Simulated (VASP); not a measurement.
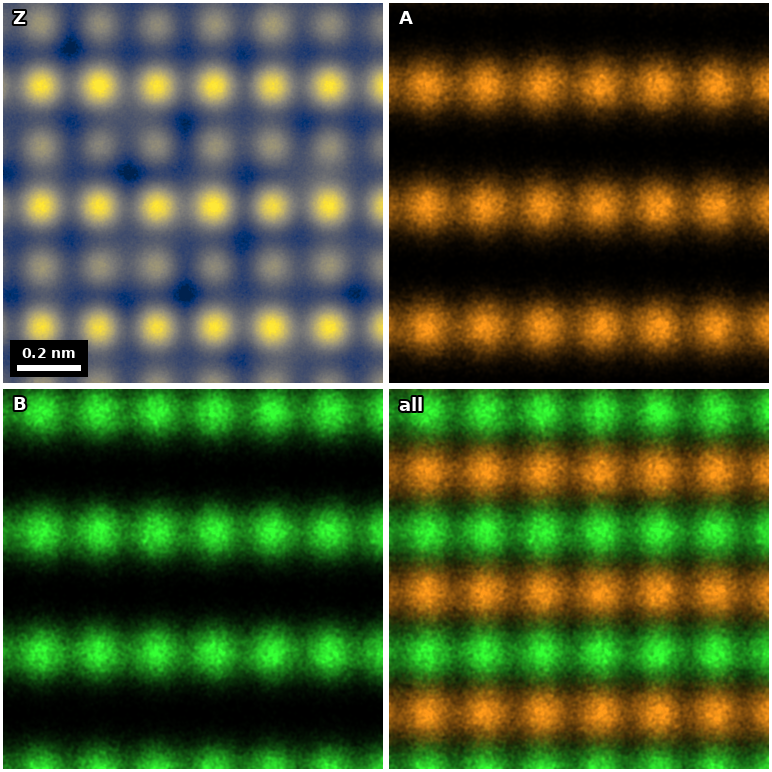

TiSi (Cmmm, No. 65) along [010]. Panel Z: Simulated incoherent Z contrast: every atom adds Z^1.7 spread by a probe of 1.02 Å full width; channelling and multiple scattering are left out. The probe carries 15 % of its weight in a tail 2.5 times as wide. The display is stretched by a gamma of 0.65; percentages refer to the linear signal. Shot noise and the speckle of an amorphous layer were added. The other panels are simulated element maps (the number of atoms of one element along the beam, blurred by 1.3 Å, with counting noise; each on its own scale, no channelling); the last overlays them. Structure used: the geometry relaxed with VASP Kohn-Sham DFT of a periodic cell, PBEsol, VASP PAW PBE potentials, recommended in VASP 6.6.1.

```yaml
crystal:
  lattice:
    - [3.63971, 0.00000, 0.00000]
    - [0.00000, 4.06458, 0.00000]
    - [0.00000, 0.00000, 3.81107]
  atoms:
    - { symbol: Ti, position: [0.00000, 0.50000, 0.00000] }
    - { symbol: Si, position: [0.00000, 0.00000, 0.50000] }
    - { symbol: Ti, position: [0.50000, 0.00000, 0.00000] }
    - { symbol: Si, position: [0.50000, 0.50000, 0.50000] }
```

> Which element does each lettered map show?

A: Ti, B: Si. The projected cell (1.82 × 3.81 Å, 90°) holds 2 columns: 1 of Ti and 1 of Si. No column is shared by two of the mapped elements.

Run time: the PBEsol cell relaxation behind this (2 atoms in its input) needed 3.7 min of wall time on one MPI rank of Intel Xeon Platinum 8259CL (Skylake/Cascade Lake). The command was `mpirun -np 1 vasp_std > vasp.out`. The host was shared with other jobs, which can slow a run.
